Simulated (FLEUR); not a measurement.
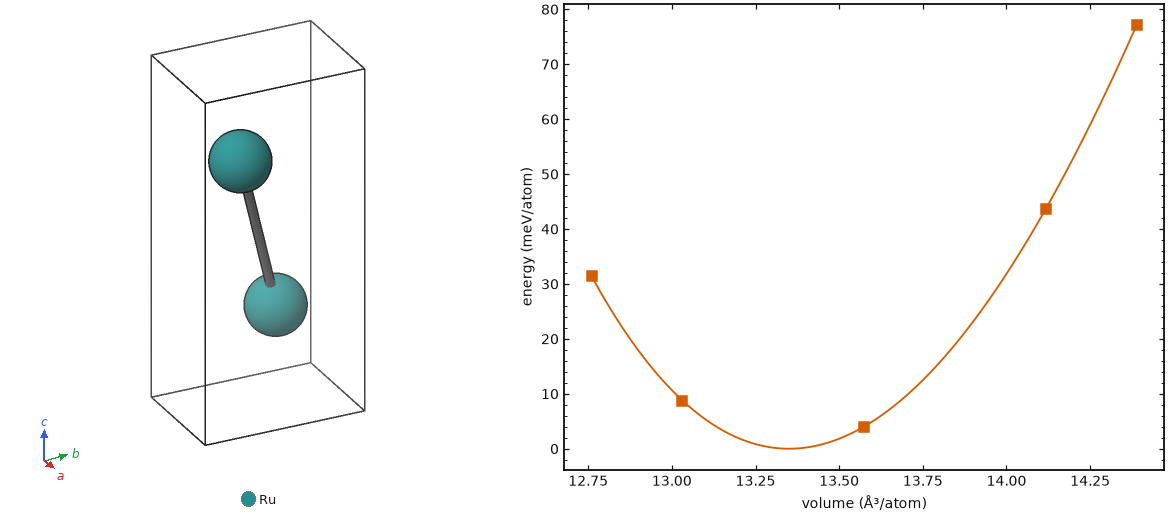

Plotted: energy against volume for Ru, space group P6_3/mmc (No. 194). The conventional cell is drawn beside the plot.

Cell as given: a = 2.706 Å, b = 2.706 Å, c = 4.282 Å, α = 90.00°, β = 90.00°, γ = 120.00°; 2 atoms.

Computed with FLEUR MaX-R8.1 (later development tree): all-electron LAPW DFT, no spin polarisation; energies at scaled volumes of the given cell, shape and fractions fixed, counted from the fit's minimum, third-order Birch-Murnaghan fit. Level: SCAN.

- k mesh: 11×11×6
- occupations: Fermi–Dirac
- smearing width: 0.05 eV
- potentials: all electron
- program settings: basis FLAPW, kmax 4.36 1/bohr

Give the values behind the plot as a table.

```
volume (Å³/atom)  energy (meV/atom)
           12.76              31.39
           13.03               8.78
           13.57               4.04
           14.12              43.71
           14.39              77.17
```

Caveats: the atomic fractions, and in a volume scan the shape, are frozen while scaling, which makes layered, chain and framework solids too stiff.
